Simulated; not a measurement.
System: CdAg.

```yaml
crystal:
  lattice:
    - [3.00328, 0.00000, 0.00000]
    - [0.00000, 3.00328, 0.00000]
    - [0.00000, 0.00000, 3.96643]
  atoms:
    - { symbol: Cd, position: [0.50000, 0.50000, 0.50000] }
    - { symbol: Ag, position: [0.00000, 0.00000, 0.00000] }
```

Space group P4/mmm; computed pressure about 8 GPa in this cell; computed without spin polarisation.

The calculation used DFT PBE, scalar-relativistic, plane waves, PAW.

### What will maps of the valence pseudo-density and electron localisation function show?

Cd–Ag (2.91 Å): ρ at the midpoint is about 0.21 e/Å³; the ELF is about 0.20 at the midpoint (no localised pair shows between them).

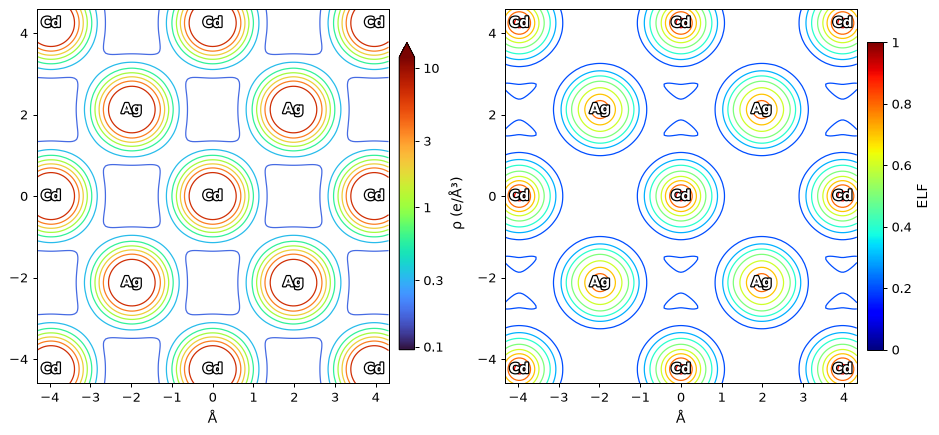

Computed valence pseudo-density and electron localisation function on the (11̄0) plane of the conventional cell, in this order. 

In a PAW calculation such maps are meaningful between the atoms, not at the nuclei.

Time and hardware: the PBE single point behind this (2 atoms in its input) took 23 s of wall time on one thread of Arm Neoverse N1, with a peak memory of 0.44 GiB. The host was shared, and the program was a development build.
